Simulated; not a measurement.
# Calculations on TiSi2

## 1. Relaxation

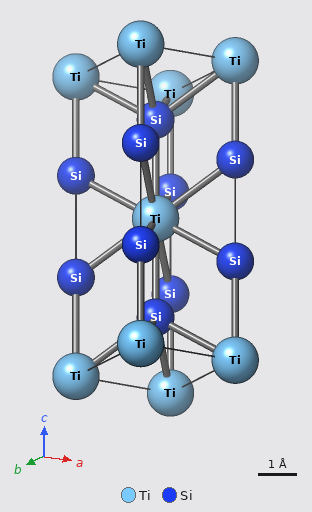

Starting structure of crystalline TiSi$_{2}$ (set up in Immm). Style: ball-and-stick. Shown: the conventional cell (2 times the calculation's cell), from a free direction. Lengths and directions refer to the drawn axes.

The calculation used an electronic-structure code, DFT PBE, scalar-relativistic, plane waves, PAW.

Input
```yaml
crystal:
  lattice:
    - [-1.472872, 1.71213, 4.212083]
    - [1.472872, -1.71213, 4.212083]
    - [1.472872, 1.71213, -4.212083]
  atoms:
    - { symbol: Ti, position: [0.0, 0.0, 0.0] }
    - { symbol: Si, position: [0.329922, 0.329922, 0.0] }
    - { symbol: Si, position: [0.670078, 0.670078, 0.0] }
basis:
  ecutwfc: 420
kpoints:
  mp_grid: { grid: [18, 18, 18] }
hamiltonian:
  xc: pbe
scf:
  occupations: { method: gaussian, width: 0.1 }
output:
  forces: true
  stress: true
  eigenvalues: true
  write_density: true
  write_potential: true
  elf: true
  volumetric_format: npy
relax:
  adjacent_minimum: "off"
  f_tol: 0.005
  max_steps: 80
  cell: { stress_tol: 0.05 }
```

Command:
```bash
dft run input.yaml --threads 1 --pin off --max-ram 2560MiB --backend cpu --events-out ev --progress --plain --runs-dir out
```

What does the optimiser find from here?

No atom moves by more than 0.005 Å relative to the cell. Cell: a 2.946 → 2.971 Å (+0.9 %), b 3.424 → 3.410 Å (−0.4 %), c 8.424 → 8.409 Å (−0.2 %). Volume +0.3 %. Near-neighbour distances that change, for instance: Ti1–Ti1 2.946 → 2.971 Å, Ti1–Si2 2.779 → 2.772 Å. The space group stays Immm (No. 71). Over 3 accepted moves (4 points after the start) the energy falls by 1.4 meV per cell of the calculation. Largest force component: 0.0049 eV/Å at the start, 0.0017 eV/Å at the end. Pressure: 0.25 GPa at the start and 0.00 GPa at the end. At 1 point the geometry stayed and the basis and grid were re-selected for the new cell (energy shift of less than 0.05 meV per cell of the calculation at most each time).

Step by step:

```
step  E − E(0), meV/atom  largest force component, eV/Å  pressure, GPa  volume, Å³/atom                      note
   0                0.00                         0.0049           0.25           14.162                          
   1               -0.43                         0.0241           0.02           14.199                          
   2               -0.44                         0.0061          -0.06           14.207                          
   3               -0.45                         0.0017           0.00           14.201                          
   4               -0.46                         0.0017           0.00           14.201  same geometry, new basis
```

After the run, drawn alike:

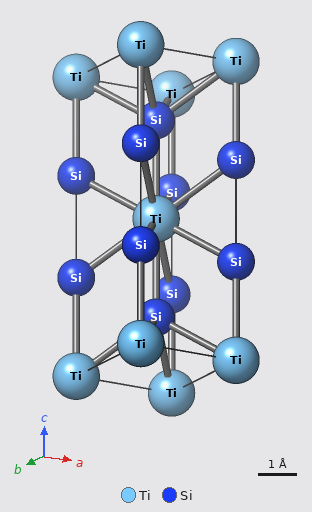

## 2. Scan

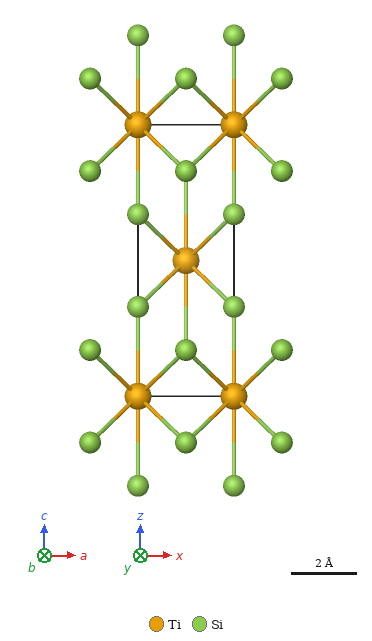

A crystal of TiSi2 (Immm): the ratio of the cell's length along z to its lengths across, counted as 1 for the reference, is changed at fixed volume (a c/a path), with the atoms kept at their fractional coordinates. x, y and z are the Cartesian axes of the input. The picture shows the reference cell. Style: ball-and-stick. Shown: the conventional cell (2 times the calculation's cell), repeated 1 × 1 × 1 with one cell outlined, along the b axis. Lengths and directions refer to the drawn axes.

These are results of DFT PBE, scalar-relativistic, plane waves, PAW, not measurements. (plane-wave cutoff 420 eV; k-point mesh 24 × 24 × 24; occupations gaussian; smearing width 0.15 eV; no spin polarisation). Energies (free energies at the smearing named) are counted from the relaxed crystal.

```
Ti Si
1.0
    -1.48569    1.70491    4.20475
     1.48569   -1.70491    4.20475
     1.48569    1.70491   -4.20475
Ti Si
1 2
Direct
  0.00000 0.00000 0.00000
  0.32964 0.32964 0.00000
  0.67036 0.67036 0.00000
```

Question: What energies does the calculation give (the relative ratio: 0.80, 0.85, 0.92, 0.96, 1.00, 1.05, 1.10, 1.20, 1.30)?

Answer:
```csv
axial ratio over its reference value,ΔE (meV/atom)
0.80,279.0
0.85,158.6
0.92,41.1
0.96,9.7
1.00,0.0
1.05,12.0
1.10,44.2
1.20,144.3
1.30,258.1
```

Of the computed points the lowest is at the relative ratio 1.00, 0.0 meV/atom. At the ends of the scan the energy is 279.0 meV/atom (0.80) and 258.1 meV/atom (1.30). The distortion keeps the space group Immm. At the relative ratio 1.30 the cell of the drawing goes a 2.971 → 2.723 Å, b 3.410 → 3.124 Å, c 8.409 → 10.017 Å.

## 3. Scan

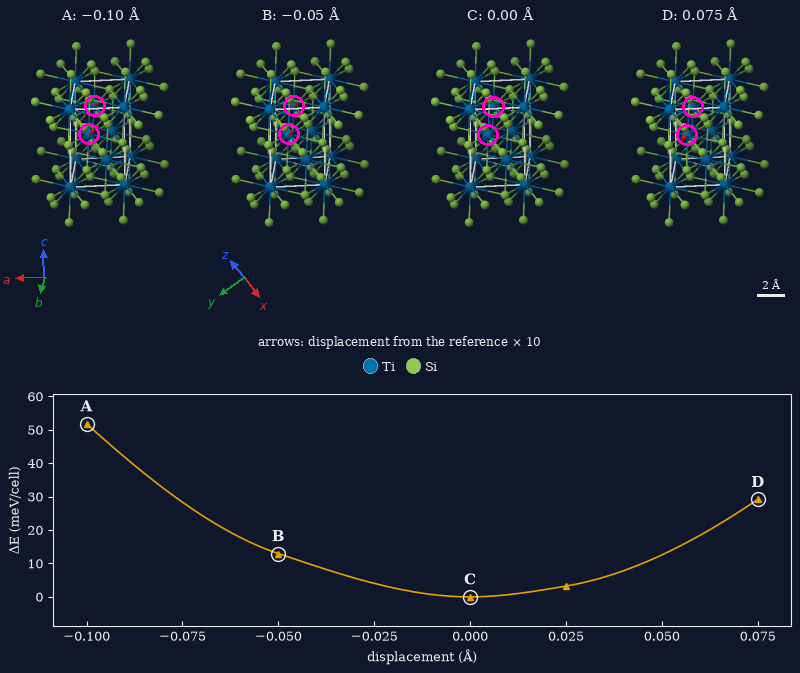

A scan of solid TiSi$_{2}$ (Immm): a Ti atom (one in each cell of 9 atoms) is moved along Cartesian [0 1 0], all else fixed. The lettered frames are marked on the plot. A ball-and-stick model of the cell of the calculation, seen from a free direction. The ringed atoms are those of the scanned coordinate. Red arrows: displacements from the reference.

Computed with DFT PBE, scalar-relativistic, plane waves, PAW. Set-up: plane-wave cutoff 420 eV; k-point mesh 12 × 12 × 8; occupations gaussian; smearing width 0.15 eV; no spin polarisation. Energies (free energies at the smearing named) are counted from the relaxed crystal.

Q: Read off the main features of the energy profile.

A: Of the computed points the lowest is at the displacement 0.00 Å, 0.0 meV/cell. At the ends of the scan the energy is 51.8 meV/cell (−0.10 Å) and 29.2 meV/cell (0.075 Å). A fit over the points gives a curvature at zero of about 10 eV/Å². The distortion takes the space group from Immm to Cm.

Wall times, where recorded: PBE single point (14 runs, 3 to 9 atoms), 17 to 52 s each; PBE cell relaxation (3 atoms), 51 s. They ran on one thread of AMD EPYC 9R45 (Zen 5). This isn't a like-for-like benchmark. The hosts were shared, so the times are rough. The program was a development build.
